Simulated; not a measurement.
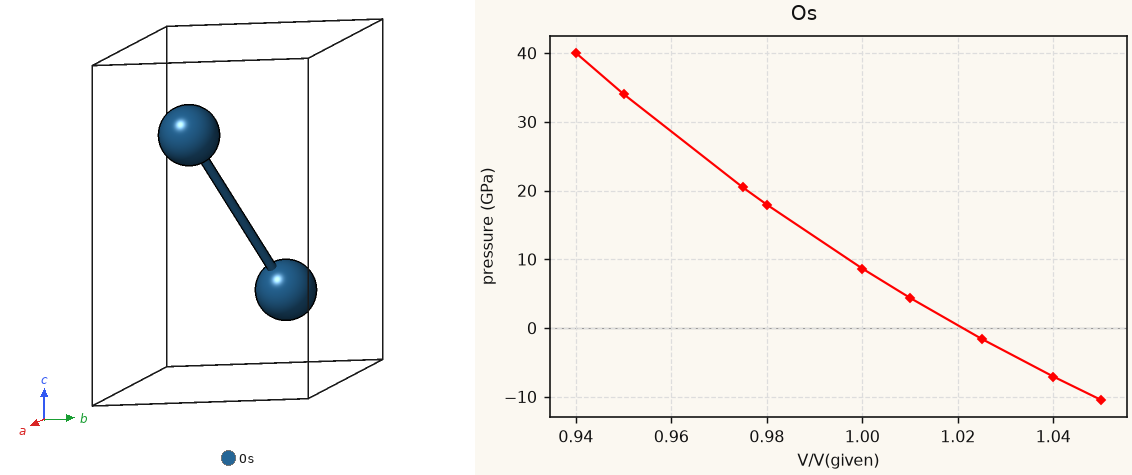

Plotted: pressure against V/V(given) for Os, space group P6_3/mmc (No. 194). The conventional cell is drawn beside the plot.

Starting cell:
```
CELL_PARAMETERS angstrom
2.73410 0.00000 0.00000
-1.36705 2.36780 0.00000
0.00000 0.00000 4.31970
ATOMIC_POSITIONS crystal
Os 0.33333 0.66667 0.25000
Os 0.66667 0.33333 0.75000
```

Computed with an electronic-structure code: periodic Kohn-Sham DFT of a crystal at fixed atoms, scaled to the stated factor times the given cell; pressure positive in compression. Level: PBE.

```json
{"setting": "method", "value": "frozen-core PAW"}
{"setting": "relativity", "value": "scalar"}
{"setting": "k mesh", "value": "15×15×9"}
{"setting": "occupations", "value": "Fermi–Dirac"}
{"setting": "smearing width", "value": "0.05 eV"}
{"setting": "wave cutoff", "value": "420 eV"}
{"setting": "PAW set", "value": "soft_2"}
```

V(given) is 13.98 Å³/atom.

From this curve and the settings, what does the calculation give for the largest field gradient Vzz at the same points?

The largest field gradient Vzz rises from −6.363 1e21 V/m² at V/V(given) 0.940 to −5.544 1e21 V/m² at 1.050.

| V/V(given) | largest field gradient Vzz (1e21 V/m²) |
| --- | --- |
| 0.940 | −6.363 |
| 0.950 | −6.288 |
| 0.975 | −6.103 |
| 0.980 | −6.066 |
| 1.000 | −5.916 |
| 1.010 | −5.843 |
| 1.025 | −5.731 |
| 1.040 | −5.619 |
| 1.050 | −5.544 |

Note: field gradient without spin-orbit coupling on heavy atoms; no gap: field gradients move with the k mesh; no spin-orbit coupling on heavy atoms; the atomic fractions, and in a volume scan the shape, are frozen while scaling, which makes layered, chain and framework solids too stiff.

Cost: 9 timed runs behind this (inputs of 2 atoms) needed 3.7 to 18 s of wall time each (median 4 s), on one thread of Arm Neoverse V2. Launch command: `dft run input.yaml --threads 1 --pin off --max-ram 3072MiB --backend cpu --events-out ev --progress --plain --runs-dir out`. The hosts were shared, and the program was a development build.
